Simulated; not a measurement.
# SrCuO2: the cost of one run

Program: an electronic-structure code. Level of theory: DFT PBE+U (U_eff = 4 eV on Cu 3d), scalar-relativistic, plane waves, PAW. These are calculated values, not measurements.

### Step 1. The structure to begin with

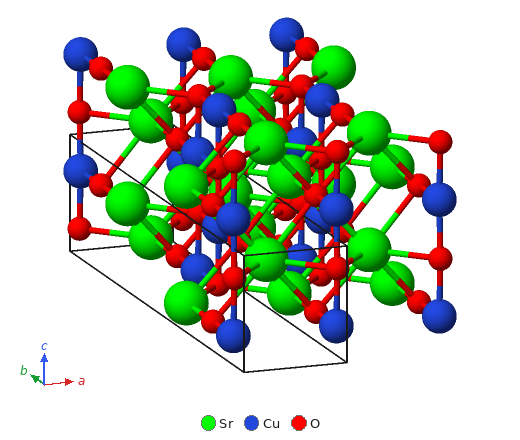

Start, viewed slightly off an axis; strontium green, copper blue, oxygen red. 2×1×2 cells are drawn. The cell drawn here is the conventional one.

As a file:

```cif
data_structure
_symmetry_space_group_name_H-M 'Cmcm'
_symmetry_Int_Tables_number 63
_cell_length_a 3.5650
_cell_length_b 16.3260
_cell_length_c 3.9210
_cell_angle_alpha 90.000
_cell_angle_beta 90.000
_cell_angle_gamma 90.000
_cell_volume 228.21
loop_
_atom_site_label
_atom_site_type_symbol
_atom_site_symmetry_multiplicity
_atom_site_Wyckoff_symbol
_atom_site_fract_x
_atom_site_fract_y
_atom_site_fract_z
_atom_site_occupancy
Sr1 Sr 4 c 0.50000 0.83140 0.25000 1
Cu1 Cu 4 c 0.50000 0.56100 0.25000 1
O1 O 4 c 0.00000 0.94500 0.25000 1
O2 O 4 c 0.50000 0.67800 0.25000 1
```

The moments start at Cu 1.00 μB.

### Step 2. First run, at the start cell

Contents of input.yaml:

```yaml
crystal:
  lattice:
    - [1.7825, -8.162995, 0.0]
    - [1.7825, 8.162995, 0.0]
    - [0.0, 0.0, 3.921]
  atoms:
    - { symbol: Sr, position: [0.6686, 0.3314, 0.25] }
    - { symbol: Sr, position: [0.3314, 0.6686, 0.75] }
    - { symbol: Cu, position: [0.939, 0.061, 0.25], spin: 1.0 }
    - { symbol: Cu, position: [0.061, 0.939, 0.75], spin: 1.0 }
    - { symbol: O, position: [0.055, 0.945, 0.25] }
    - { symbol: O, position: [0.945, 0.055, 0.75] }
    - { symbol: O, position: [0.822, 0.178, 0.25] }
    - { symbol: O, position: [0.178, 0.822, 0.75] }
basis:
  ecutwfc: 420
  ecutrho_ratio: 4
kpoints:
  mp_grid: { grid: [4, 4, 4] }
hamiltonian:
  xc: pbe
  hubbard: { sites: [{ species: Cu, l: d, u_eff: 4.0 }] }
scf:
  occupations: { method: gaussian, width: 0.05 }
output:
  forces: true
  stress: true
  eigenvalues: true
  populations: true
  hubbard: { sites: [{ species: Cu, l: d }] }
magnetization:
  spin_polarized: true
```

Command:

```
dft run input.yaml --threads 4 --pin off --max-ram 10240MiB --backend cpu --events-out ev --progress --plain --runs-dir out
```

**Question.** How long does this run take on 4 threads of Intel Xeon Platinum 8259CL at 2.50GHz (Skylake/Cascade Lake), shared host, and how much memory does it need?

About 17 s, with a peak of 0.69 GiB.
